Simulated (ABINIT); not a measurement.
**Geometry relaxation of BN (part 2 of 4)**

Continued. System: BN (4 atoms in the cell). Method: Kohn-Sham DFT of a periodic cell, PBE, JTH PAW PBE v2.0, no spin polarisation (ABINIT 10.8.3); cutoff 707.5 eV, 12×12×4 k-mesh, fermi-dirac of 0.05 eV. The structure derives from an entry of the Crystallography Open Database.

Geometry of the input (Å; fractional positions):
```
2.4982  0.0000  0.0000
-1.2491  2.1635  0.0000
0.0000  0.0000  6.6357
N  0.6667  0.3333  0.2500
N  0.3333  0.6667  0.7500
B  0.6667  0.3333  0.7500
B  0.3333  0.6667  0.2500
```

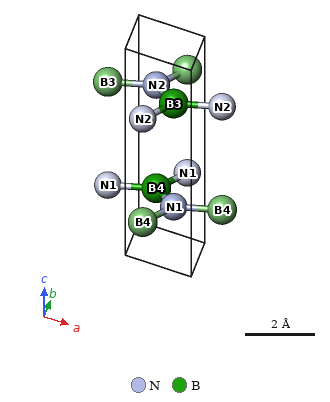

Fig. 1: The structure as given in the input (ball-and-stick view of the cell of the calculation, seen at an oblique angle; neighbours outside the cell are drawn fainter; atoms are numbered from 1 in the order of the input). An atom can appear more than once, as a periodic image.

What the program printed, continued
```
 Cartesian coordinates (xcart) [bohr]
  2.36415879740663E+00  1.36494771810493E+00  3.12922244534369E+00
 -5.45269916858669E-16  2.72989543620987E+00  9.38766733603108E+00
  2.36415879740663E+00  1.36494771810493E+00  9.38766733603108E+00
 -5.45269916858669E-16  2.72989543620987E+00  3.12922244534369E+00
 Reduced coordinates (xred)
  6.66666666666666E-01  3.33333333333333E-01  2.50000000000000E-01
  3.33333333333333E-01  6.66666666666666E-01  7.50000000000000E-01
  6.66666666666666E-01  3.33333333333333E-01  7.50000000000000E-01
  3.33333333333333E-01  6.66666666666666E-01  2.50000000000000E-01
 Cartesian forces (fcart) [Ha/bohr]; max,rms= 8.54208E-29 3.28785E-29 (free atoms)
  2.84736078865354E-29  1.64392451779081E-29 -0.00000000000000E+00
  2.84736078865354E-29  1.64392451779081E-29 -0.00000000000000E+00
 -8.54208236596063E-29 -4.93177355337243E-29 -0.00000000000000E+00
  2.84736078865354E-29  1.64392451779081E-29 -0.00000000000000E+00
 Gradient of E wrt nuclear positions in reduced coordinates (gred)
 -1.34632261157719E-28 -4.38658046970988E-45 -0.00000000000000E+00
 -1.34632261157719E-28 -4.38658046970988E-45 -0.00000000000000E+00
  4.03896783473158E-28  2.43701291237282E-44  0.00000000000000E+00
 -1.34632261157719E-28 -4.38658046970988E-45 -0.00000000000000E+00
 Scale of Primitive Cell (acell) [bohr]
  4.72831759481327E+00  4.72831759485274E+00  1.25168897813748E+01
 Real space primitive translations (rprimd) [bohr]
  4.72831759481327E+00  0.00000000000000E+00  0.00000000000000E+00
 -2.36415879740664E+00  4.09484315431481E+00  0.00000000000000E+00
  0.00000000000000E+00  0.00000000000000E+00  1.25168897813748E+01
 Unitary Cell Volume (ucvol) [Bohr^3]=  2.42348501881687E+02
 Angles (23,13,12)= [degrees]
  9.00000000000000E+01  9.00000000000000E+01  1.19999999999724E+02
 Lengths [Bohr]
  4.72831759481327E+00  4.72831759485274E+00  1.25168897813748E+01
 Stress tensor in cartesian coordinates (strten) [Ha/bohr^3]
 -1.63317242045413E-04  0.00000000000000E+00  0.00000000000000E+00
  0.00000000000000E+00 -1.63317242130180E-04  0.00000000000000E+00
  0.00000000000000E+00  0.00000000000000E+00 -1.11248185358007E-04
 Total energy (etotal) [Ha]= -2.59659692084971E+01

 Difference of energy with previous step (new-old):
           Absolute (Ha)=-9.64990E-05
           Relative     =-3.71637E-06

--- Iteration: ( 3/60) Internal Cycle: (1/1)
--------------------------------------------------------------------------------

---SELF-CONSISTENT-FIELD CONVERGENCE--------------------------------------------

--- !BeginCycle
iteration_state: {dtset: 1, itime: 3, icycle: 1, }
solver: {iscf: 17, nstep: 100, nline: 4, wfoptalg: 10, }
tolerances: {tolvrs: 1.00E-09, }
...

     iter   Etot(hartree)      deltaE(h)  residm     nres2
 ETOT  1  -25.965937099591    -2.597E+01 8.690E-02 1.738E-02
 ETOT  2  -25.965931269842     5.830E-06 5.484E-05 3.424E-03
 ETOT  3  -25.965926471974     4.798E-06 6.129E-05 3.154E-04
 ETOT  4  -25.965925922245     5.497E-07 5.253E-05 2.464E-05
 ETOT  5  -25.965925894266     2.798E-08 5.707E-05 2.144E-06
 ETOT  6  -25.965925897031    -2.765E-09 4.887E-05 1.245E-07
 ETOT  7  -25.965925897724    -6.928E-10 5.253E-05 8.924E-09
 ETOT  8  -25.965925897824    -9.955E-11 4.392E-05 1.950E-10

 At SCF step    8       nres2   =  1.95E-10 < tolvrs=  1.00E-09 =>converged.

 Cartesian components of stress tensor (hartree/bohr^3)
  sigma(1 1)= -1.38597004E-04  sigma(3 2)=  0.00000000E+00
  sigma(2 2)= -1.38597004E-04  sigma(3 1)=  0.00000000E+00
  sigma(3 3)= -1.15689930E-04  sigma(2 1)=  0.00000000E+00

--- !ResultsGS
iteration_state: {dtset: 1, itime: 3, icycle: 1, }
comment   : Summary of ground state results
lattice_vectors:
- [  4.7315362,   0.0000000,   0.0000000, ]
- [ -2.3657681,   4.0976306,   0.0000000, ]
- [  0.0000000,   0.0000000,  12.4701736, ]
lattice_lengths: [   4.73154,    4.73154,   12.47017, ]
lattice_angles: [ 90.000,  90.000, 120.000, ] # degrees, (23, 13, 12)
lattice_volume:   2.4177282E+02
convergence: {deltae: -9.955E-11, res2:  1.950E-10, residm:  4.392E-05, diffor: null, }
etotal    :  -2.59659259E+01
entropy   :   0.00000000E+00
fermie    :   1.89973264E-01
cartesian_stress_tensor: # hartree/bohr^3
- [ -1.38597004E-04,   0.00000000E+00,   0.00000000E+00, ]
- [  0.00000000E+00,  -1.38597004E-04,   0.00000000E+00, ]
- [  0.00000000E+00,   0.00000000E+00,  -1.15689930E-04, ]
pressure_GPa:   3.8530E+00
xred      :
- [  6.6667E-01,   3.3333E-01,   2.5000E-01,  N]
- [  3.3333E-01,   6.6667E-01,   7.5000E-01,  N]
- [  6.6667E-01,   3.3333E-01,   7.5000E-01,  B]
- [  3.3333E-01,   6.6667E-01,   2.5000E-01,  B]
cartesian_forces: # hartree/bohr
- [ -5.69084775E-29,   2.29992874E-28,  -0.00000000E+00, ]
- [ -2.84542387E-28,  -4.27129622E-28,  -0.00000000E+00, ]
- [  1.70725432E-28,   9.85683744E-29,  -0.00000000E+00, ]
- [  1.70725432E-28,   9.85683744E-29,  -0.00000000E+00, ]
force_length_stats: {min:   1.97136749E-28, max:   5.13229076E-28, mean:   2.86107865E-28, }
...

 Integrated electronic density in atomic spheres:
 ------------------------------------------------
 Atom  Sphere_radius  Integrated_density
    1        1.20497          2.70632682
    2        1.20497          2.70632682
    3        1.70617          2.23505732
    4        1.70617          2.23505732

---OUTPUT-----------------------------------------------------------------------

 Cartesian coordinates (xcart) [bohr]
  2.36576810913196E+00  1.36587685466277E+00  3.11754339623994E+00
 -5.46044151328881E-16  2.73175370932555E+00  9.35263018871981E+00
  2.36576810913196E+00  1.36587685466277E+00  9.35263018871981E+00
 -5.46044151328881E-16  2.73175370932555E+00  3.11754339623994E+00
 Reduced coordinates (xred)
  6.66666666666666E-01  3.33333333333333E-01  2.50000000000000E-01
  3.33333333333333E-01  6.66666666666666E-01  7.50000000000000E-01
  6.66666666666666E-01  3.33333333333333E-01  7.50000000000000E-01
  3.33333333333333E-01  6.66666666666666E-01  2.50000000000000E-01
 Cartesian forces (fcart) [Ha/bohr]; max,rms= 4.27130E-28 1.81949E-28 (free atoms)
 -5.69084774784279E-29  2.29992873536835E-28 -0.00000000000000E+00
 -2.84542387392139E-28 -4.27129622282693E-28 -0.00000000000000E+00
  1.70725432435284E-28  9.85683743729292E-29 -0.00000000000000E+00
  1.70725432435284E-28  9.85683743729292E-29 -0.00000000000000E+00
 Gradient of E wrt nuclear positions in reduced coordinates (gred)
  2.69264522315439E-28 -1.07705808926175E-27 -0.00000000000000E+00
  1.34632261157719E-27  1.07705808926175E-27  0.00000000000000E+00
 -8.07793566946316E-28 -3.32309540089709E-45 -0.00000000000000E+00
 -8.07793566946316E-28 -3.32309540089709E-45 -0.00000000000000E+00
 Scale of Primitive Cell (acell) [bohr]
  4.73153621826393E+00  4.73153621830343E+00  1.24701735849597E+01
 Real space primitive translations (rprimd) [bohr]
  4.73153621826393E+00  0.00000000000000E+00  0.00000000000000E+00
 -2.36576810913196E+00  4.09763056398832E+00  0.00000000000000E+00
  0.00000000000000E+00  0.00000000000000E+00  1.24701735849597E+01
 Unitary Cell Volume (ucvol) [Bohr^3]=  2.41772815639898E+02
 Angles (23,13,12)= [degrees]
  9.00000000000000E+01  9.00000000000000E+01  1.19999999999724E+02
 Lengths [Bohr]
  4.73153621826393E+00  4.73153621830343E+00  1.24701735849597E+01
 Stress tensor in cartesian coordinates (strten) [Ha/bohr^3]
 -1.38597004204926E-04  0.00000000000000E+00  0.00000000000000E+00
  0.00000000000000E+00 -1.38597004290664E-04  0.00000000000000E+00
  0.00000000000000E+00  0.00000000000000E+00 -1.15689930272919E-04
 Total energy (etotal) [Ha]= -2.59659258978236E+01

 Difference of energy with previous step (new-old):
           Absolute (Ha)= 4.33107E-05
           Relative     = 1.66798E-06

--- Iteration: ( 4/60) Internal Cycle: (1/1)
--------------------------------------------------------------------------------

---SELF-CONSISTENT-FIELD CONVERGENCE--------------------------------------------

--- !BeginCycle
iteration_state: {dtset: 1, itime: 4, icycle: 1, }
solver: {iscf: 17, nstep: 100, nline: 4, wfoptalg: 10, }
tolerances: {tolvrs: 1.00E-09, }
...

     iter   Etot(hartree)      deltaE(h)  residm     nres2
 ETOT  1  -25.965861026953    -2.597E+01 2.931E-01 6.810E-01
 ETOT  2  -25.965601700398     2.593E-04 8.272E-04 1.810E-01
 ETOT  3  -25.965407879167     1.938E-04 4.187E-05 7.333E-03
 ETOT  4  -25.965416596087    -8.717E-06 4.505E-05 5.885E-04
 ETOT  5  -25.965418922396    -2.326E-06 2.579E-05 4.582E-05
 ETOT  6  -25.965419362049    -4.397E-07 3.277E-05 1.579E-06
 ETOT  7  -25.965419385152    -2.310E-08 1.901E-05 6.333E-08
 ETOT  8  -25.965419386469    -1.317E-09 2.381E-05 3.130E-09
 ETOT  9  -25.965419386501    -3.199E-11 1.368E-05 2.030E-10

 At SCF step    9       nres2   =  2.03E-10 < tolvrs=  1.00E-09 =>converged.

 Cartesian components of stress tensor (hartree/bohr^3)
  sigma(1 1)= -8.87552516E-05  sigma(3 2)=  0.00000000E+00
  sigma(2 2)= -8.87552517E-05  sigma(3 1)=  0.00000000E+00
  sigma(3 3)= -1.41997623E-04  sigma(2 1)=  0.00000000E+00

--- !ResultsGS
iteration_state: {dtset: 1, itime: 4, icycle: 1, }
comment   : Summary of ground state results
lattice_vectors:
- [  4.7381945,   0.0000000,   0.0000000, ]
- [ -2.3690973,   4.1033968,   0.0000000, ]
- [  0.0000000,   0.0000000,  12.2246607, ]
lattice_lengths: [   4.73819,    4.73819,   12.22466, ]
lattice_angles: [ 90.000,  90.000, 120.000, ] # degrees, (23, 13, 12)
lattice_volume:   2.3768032E+02
convergence: {deltae: -3.199E-11, res2:  2.030E-10, residm:  1.368E-05, diffor: null, }
etotal    :  -2.59654194E+01
entropy   :   0.00000000E+00
fermie    :   1.96131825E-01
cartesian_stress_tensor: # hartree/bohr^3
- [ -8.87552516E-05,   0.00000000E+00,   0.00000000E+00, ]
- [  0.00000000E+00,  -8.87552517E-05,   0.00000000E+00, ]
- [  0.00000000E+00,   0.00000000E+00,  -1.41997623E-04, ]
pressure_GPa:   3.1334E+00
xred      :
- [  6.6667E-01,   3.3333E-01,   2.5000E-01,  N]
- [  3.3333E-01,   6.6667E-01,   7.5000E-01,  N]
- [  6.6667E-01,   3.3333E-01,   7.5000E-01,  B]
- [  3.3333E-01,   6.6667E-01,   2.5000E-01,  B]
cartesian_forces: # hartree/bohr
- [  2.84142537E-29,   1.64049770E-29,  -0.00000000E+00, ]
- [  2.84142537E-29,   1.64049770E-29,  -0.00000000E+00, ]
- [  2.84142537E-29,   1.64049770E-29,  -0.00000000E+00, ]
- [ -8.52427612E-29,  -4.92149311E-29,  -0.00000000E+00, ]
force_length_stats: {min:   3.28099541E-29, max:   9.84298623E-29, mean:   4.92149311E-29, }
...

 Integrated electronic density in atomic spheres:
 ------------------------------------------------
 Atom  Sphere_radius  Integrated_density
    1        1.20497          2.70242275
    2        1.20497          2.70242275
    3        1.70617          2.22292590
    4        1.70617          2.22292590

---OUTPUT-----------------------------------------------------------------------

 Cartesian coordinates (xcart) [bohr]
  2.36909725596645E+00  1.36779893848386E+00  3.05616517555583E+00
 -6.21660661006694E-16  2.73559787696772E+00  9.16849552666749E+00
  2.36909725596645E+00  1.36779893848386E+00  9.16849552666749E+00
 -6.21660661006694E-16  2.73559787696772E+00  3.05616517555583E+00
 Reduced coordinates (xred)
  6.66666666666666E-01  3.33333333333333E-01  2.50000000000000E-01
  3.33333333333333E-01  6.66666666666666E-01  7.50000000000000E-01
  6.66666666666666E-01  3.33333333333333E-01  7.50000000000000E-01
  3.33333333333333E-01  6.66666666666666E-01  2.50000000000000E-01
 Cartesian forces (fcart) [Ha/bohr]; max,rms= 8.52428E-29 3.28100E-29 (free atoms)
  2.84142537455258E-29  1.64049770486191E-29 -0.00000000000000E+00
  2.84142537455258E-29  1.64049770486191E-29 -0.00000000000000E+00
  2.84142537455258E-29  1.64049770486191E-29 -0.00000000000000E+00
 -8.52427612365774E-29 -4.92149311458572E-29 -0.00000000000000E+00
 Gradient of E wrt nuclear positions in reduced coordinates (gred)
 -1.34632261157719E-28 -1.36634133961390E-44 -0.00000000000000E+00
 -1.34632261157719E-28 -1.36634133961390E-44 -0.00000000000000E+00
 -1.34632261157719E-28 -1.36634133961390E-44 -0.00000000000000E+00
  4.03896783473158E-28  1.85694647592201E-44  0.00000000000000E+00
 Scale of Primitive Cell (acell) [bohr]
  4.73819451193290E+00  4.73819451197246E+00  1.22246607022233E+01
 Real space primitive translations (rprimd) [bohr]
  4.73819451193290E+00  0.00000000000000E+00  0.00000000000000E+00
 -2.36909725596645E+00  4.10339681545158E+00  0.00000000000000E+00
  0.00000000000000E+00  0.00000000000000E+00  1.22246607022233E+01
 Unitary Cell Volume (ucvol) [Bohr^3]=  2.37680316153840E+02
 Angles (23,13,12)= [degrees]
  9.00000000000000E+01  9.00000000000000E+01  1.19999999999724E+02
 Lengths [Bohr]
  4.73819451193290E+00  4.73819451197246E+00  1.22246607022233E+01
 Stress tensor in cartesian coordinates (strten) [Ha/bohr^3]
 -8.87552516170044E-05  0.00000000000000E+00  0.00000000000000E+00
  0.00000000000000E+00 -8.87552517069368E-05  0.00000000000000E+00
  0.00000000000000E+00  0.00000000000000E+00 -1.41997622967253E-04
 Total energy (etotal) [Ha]= -2.59654193865014E+01

 Difference of energy with previous step (new-old):
           Absolute (Ha)= 5.06511E-04
           Relative     = 1.95070E-05

--- Iteration: ( 5/60) Internal Cycle: (1/1)
--------------------------------------------------------------------------------

---SELF-CONSISTENT-FIELD CONVERGENCE--------------------------------------------

--- !BeginCycle
iteration_state: {dtset: 1, itime: 5, icycle: 1, }
solver: {iscf: 17, nstep: 100, nline: 4, wfoptalg: 10, }
tolerances: {tolvrs: 1.00E-09, }
...

     iter   Etot(hartree)      deltaE(h)  residm     nres2
 ETOT  1  -25.965355890954    -2.597E+01 4.626E-03 4.767E-01
 ETOT  2  -25.965032221739     3.237E-04 4.226E-05 1.423E-01
 ETOT  3  -25.964889050366     1.432E-04 1.410E-05 4.193E-03
 ETOT  4  -25.964903108925    -1.406E-05 8.236E-06 3.707E-04
 ETOT  5  -25.964906278153    -3.169E-06 5.222E-06 4.207E-05
 ETOT  6  -25.964906781370    -5.032E-07 4.862E-06 1.426E-06
 ETOT  7  -25.964906799372    -1.800E-08 2.977E-06 7.508E-08
 ETOT  8  -25.964906800089    -7.167E-10 2.917E-06 6.155E-09
 ETOT  9  -25.964906800105    -1.613E-11 1.827E-06 2.627E-10

 At SCF step    9       nres2   =  2.63E-10 < tolvrs=  1.00E-09 =>converged.

 Cartesian components of stress tensor (hartree/bohr^3)
  sigma(1 1)= -1.08252715E-04  sigma(3 2)=  0.00000000E+00
  sigma(2 2)= -1.08252715E-04  sigma(3 1)=  0.00000000E+00
  sigma(3 3)= -1.62933856E-04  sigma(2 1)=  0.00000000E+00

--- !ResultsGS
iteration_state: {dtset: 1, itime: 5, icycle: 1, }
comment   : Summary of ground state results
lattice_vectors:
- [  4.7360137,   0.0000000,   0.0000000, ]
- [ -2.3680069,   4.1015082,   0.0000000, ]
- [  0.0000000,   0.0000000,  12.0572288, ]
lattice_lengths: [   4.73601,    4.73601,   12.05723, ]
lattice_angles: [ 90.000,  90.000, 120.000, ] # degrees, (23, 13, 12)
lattice_volume:   2.3420925E+02
convergence: {deltae: -1.613E-11, res2:  2.627E-10, residm:  1.827E-06, diffor: null, }
etotal    :  -2.59649068E+01
entropy   :   0.00000000E+00
fermie    :   2.01288260E-01
cartesian_stress_tensor: # hartree/bohr^3
- [ -1.08252715E-04,   0.00000000E+00,   0.00000000E+00, ]
- [  0.00000000E+00,  -1.08252715E-04,   0.00000000E+00, ]
- [  0.00000000E+00,   0.00000000E+00,  -1.62933856E-04, ]
pressure_GPa:   3.7212E+00
xred      :
- [  6.6667E-01,   3.3333E-01,   2.5000E-01,  N]
- [  3.3333E-01,   6.6667E-01,   7.5000E-01,  N]
- [  6.6667E-01,   3.3333E-01,   7.5000E-01,  B]
- [  3.3333E-01,   6.6667E-01,   2.5000E-01,  B]
cartesian_forces: # hartree/bohr
- [ -4.26410063E-28,  -3.77488213E-28,  -0.00000000E+00, ]
- [  3.69555388E-28,   3.44663151E-28,  -0.00000000E+00, ]
- [ -8.52820127E-29,  -4.43138337E-28,  -0.00000000E+00, ]
- [  1.42136688E-28,   4.75963399E-28,  -0.00000000E+00, ]
force_length_stats: {min:   4.51269994E-28, max:   5.69493541E-28, mean:   5.05708066E-28, }
...

 Integrated electronic density in atomic spheres:
 ------------------------------------------------
 Atom  Sphere_radius  Integrated_density
    1        1.20497          2.70741791
    2        1.20497          2.70741791
    3        1.70617          2.22855944
    4        1.70617          2.22855944

---OUTPUT-----------------------------------------------------------------------
```

Timing: the PBE cell relaxation behind this (4 atoms in its input) took 3.7 min of wall time on one thread of Arm Neoverse V1. Launch command: `abinit run.abi > log 2>&1`. The host was shared, so the time is rough.
